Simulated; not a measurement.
# HoIn$_{3}$: what the fields show

The calculation's input:

```
crystal:
  lattice:
    - [4.4798431924, 0.0, 0.0]
    - [0.0, 4.4798431924, 0.0]
    - [0.0, 0.0, 4.4798431924]
  atoms:
    - { symbol: Ho, position: [0.0, 0.0, 0.0], spin: 4.0 }
    - { symbol: In, position: [0.5, 0.5, 0.0] }
    - { symbol: In, position: [0.5, 0.0, 0.5] }
    - { symbol: In, position: [0.0, 0.5, 0.5] }
hamiltonian:
  xc: pbesol
  pseudopotentials: { kind: paw }
magnetization:
  spin_polarized: true
kpoints:
  mp_grid: { grid: [6, 6, 6] }
scf:
  occupations: { method: fermi_dirac, width: 0.05 }
output:
  forces: true
  stress: true
  eigenvalues: true
  write_density: true
  write_potential: true
  elf: true
  volumetric_format: npy
```

Command:

```sh
dft run input.yaml --threads 2 --pin off --max-ram 5632MiB --backend cpu --events-out ev --progress --plain --runs-dir out
```

Below, planes, directions and counts refer to the conventional cell (a = 4.48 Å, b = 4.48 Å, c = 4.48 Å, α = 90.00°, β = 90.00°, γ = 90.00°).

Space group Pm-3m; computed pressure about 4 GPa in this cell; the SCF solution may not be the lowest one; no Hubbard U on the f states and no spin–orbit coupling; the program warned that a lower state may break the symmetry and an open shell was started evenly filled; spin-polarised.

Computed with an electronic-structure code, Kohn-Sham DFT of a periodic cell, PBEsol, built-in PAW.

Core electrons are frozen (PAW), and the valence fields are smoothed inside the atomic spheres.

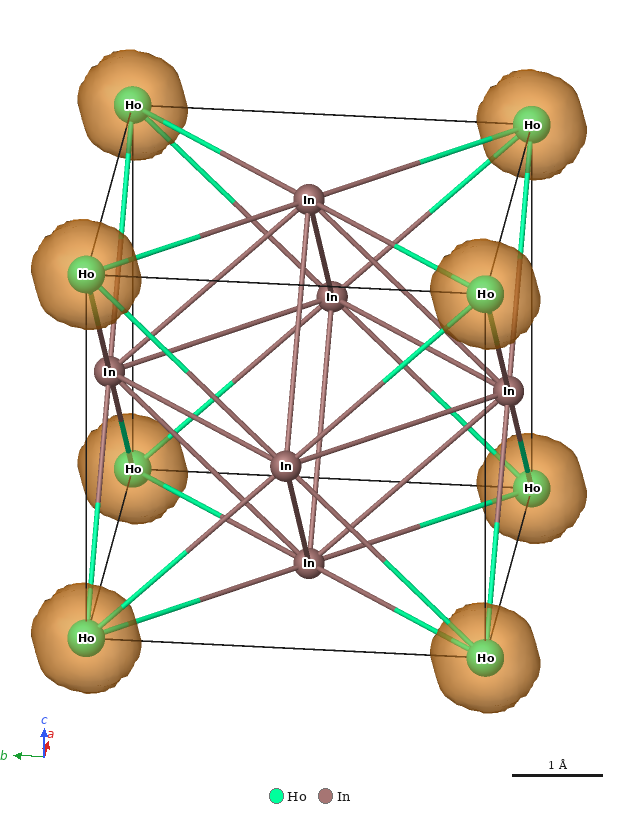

Figure 1. Isosurfaces of the spin density at +1 (orange) and −1 e/Å³ (purple), seen at an oblique angle. Sticks mark near contacts.

> Which atoms carry the moments, and with what signs?

The spin density sits on Ho: +3.5 μB in one cell of 4 atoms: parallel moments, as they must be, since the calculation's own cell holds one magnetic site. The cell of the calculation (4 atoms) carries 3.5 μB of net spin moment. Only one sign reaches the isovalue.

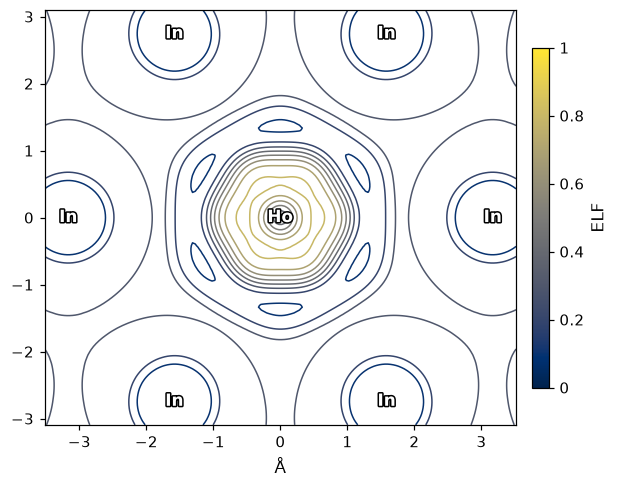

Figure 2. ELF on the (111) plane of the conventional cell.

> Describe what can be read from this map.

Atoms in the plane: Ho and In. Ho–In (3.17 Å): the ELF is about 0.20 at the midpoint (no localised pair shows between them). In–In (3.17 Å): the ELF is about 0.35 at the midpoint: no localised pair shows between them. The features right at Ho lie inside the PAW spheres, where the map follows smoothed inner orbitals and isn't to be read closely.
